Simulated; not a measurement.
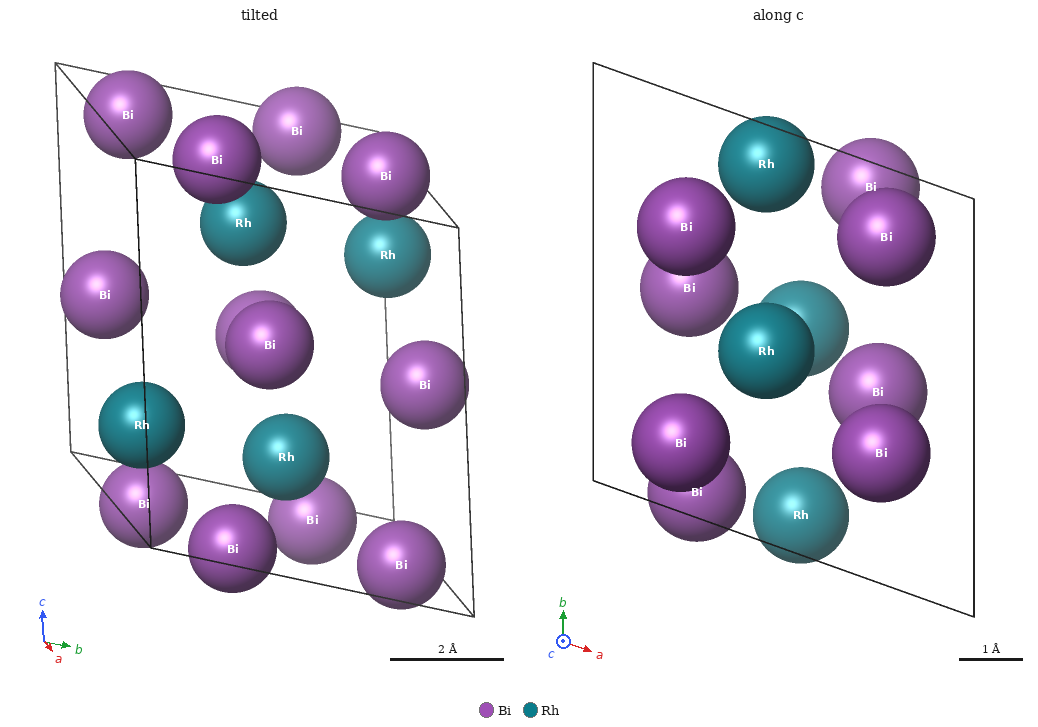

An orthographic spheres-only view of the structure, slightly off an axis and along the c axis. Atoms at the boundary of the conventional unit cell (the box) are drawn once for each face, edge or corner they touch. Cell: a = 6.622 Å, b = 6.958 Å, c = 6.978 Å, α = 104.82°, β = 100.65°, γ = 105.84°.

- The formula is Bi₂Rh.
- The space group is P-1 (No. 2); the lattice is primitive triclinic.
- The cell comprises 4 formula units: 8 Bi, 4 Rh.

The structure comes from a measured structure from the Crystallography Open Database, scaled to 103.5 % of the listed volume. The final geometry of a relaxation with DFT, PAW plane waves, r2SCAN is shown.

At this level of theory the cell isn't at rest (compressed, at 5 GPa), so its distances can differ from those at equilibrium, the more so the softer the solid.

Cost: the run behind this (12 atoms in its input) needed 3.9 min (wall time) on 2 threads of Intel Xeon at 2.6 GHz (Ice Lake), with a peak memory of 1.6 GiB. The host was shared, and the program was a development build.
